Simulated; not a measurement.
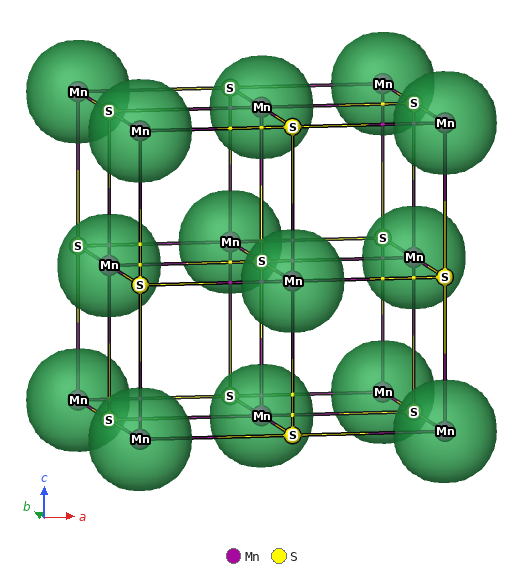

*MnS. Isosurface of the spin density at +0.3 e/Å³ (green), seen slightly off an axis. Sticks mark near contacts.*

Space group Fm-3m; spin-polarised.

These are results of Kohn-Sham DFT of a periodic cell, PBEsol with D3(BJ), built-in PAW, not measurements.

The density is the valence pseudo-density of a PAW calculation; it isn't the true density close to the nuclei.

Describe the spin distribution.

The largest spin moments sit on Mn: +3.8 μB (×4) in one cell of 8 atoms, with smaller moments on other sites: S (up to +0.11 μB): parallel main moments, as they must be, since the calculation's own cell holds one magnetic site. The cell of the calculation (2 atoms) carries 4.3 μB of net spin moment.

The PBEsol+D3(BJ) cell relaxation behind this (2 atoms in its input) took 30 s of wall time on 2 threads of Arm Neoverse V2, with a peak memory of 0.32 GiB. The host was shared, so the time is rough. The program was a development build.
